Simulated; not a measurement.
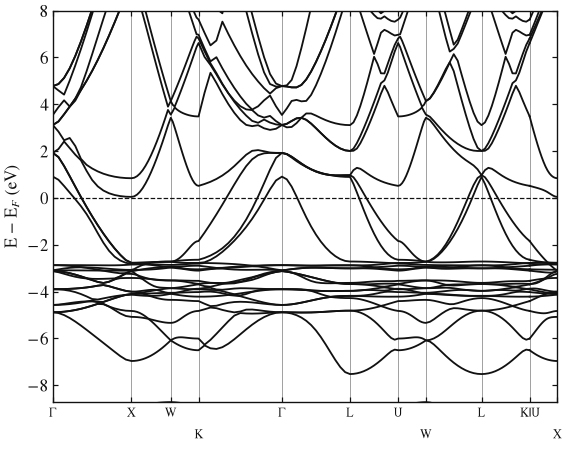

Band structure. Energies are counted from the Fermi level.

**What lattice type does the k path imply?**

A face-centred cubic lattice: the path Γ–X–W–K–Γ–L–U–W–L–K|U–X runs through the special points of its Brillouin zone.

The input:

```yaml
crystal:
  lattice:
    - [0.0, 3.083025, 3.083025]
    - [3.083025, 0.0, 3.083025]
    - [3.083025, 3.083025, 0.0]
  atoms:
    - { symbol: Sn, position: [0.0, 0.0, 0.0] }
    - { symbol: Cu, position: [0.25, 0.25, 0.25] }
    - { symbol: Cu, position: [0.75, 0.75, 0.75] }
    - { symbol: Cu, position: [0.5, 0.5, 0.5] }
hamiltonian:
  xc: lda
  pseudopotentials: { kind: paw }
kpoints:
  mp_grid: { grid: [4, 4, 4] }
  band_path:
    path:
      - [[0.0, 0.0, 0.0], [0.5, 0.0, 0.5], [0.5, 0.25, 0.75], [0.375, 0.375, 0.75], [0.0, 0.0, 0.0], [0.5, 0.5, 0.5], [0.625, 0.25, 0.625], [0.5, 0.25, 0.75], [0.5, 0.5, 0.5], [0.375, 0.375, 0.75]]
      - [[0.625, 0.25, 0.625], [0.5, 0.0, 0.5]]
    npoints: 14
scf:
  occupations: { method: fermi_dirac, width: 0.05 }
  n_extra_bands: 10
output:
  forces: true
  stress: true
  eigenvalues: true
  fatbands: true
```

System: Cu₃Sn, space group Fm-3m, 4 atoms in the primitive cell.

LDA, built-in PAW, no spin polarisation, no spin-orbit coupling, 4×4×4 k mesh, 420 eV cutoff, Fermi-Dirac smearing of 0.05 eV.

**Is there a gap at the Fermi level?**

A metal: 3 bands cross the Fermi level along this path.

**Which levels at K lie nearest to the Fermi level?**

At K the nearest levels lie 1.84 eV below and 0.51 eV above the Fermi level.

The k mesh is coarse (spacing up to 0.44 Å⁻¹), so the values aren't converged. Spin-orbit coupling is left out, which matters for Sn. The PAW data sets were made with another functional. The cell is at −11 GPa in this functional. The cell comes from a database of computed structures, and whether it is the stable form of this composition wasn't checked.

Cost: the LDA band structure behind this (4 atoms in its input) needed 6 s of wall time on 2 threads of Arm Neoverse V2, with a peak memory of 0.43 GiB. Command: `dft run input.yaml --threads 2 --pin off --max-ram 5632MiB --backend cpu --events-out ev --progress --plain --runs-dir out`. The host was shared with other jobs. The program was a development build.
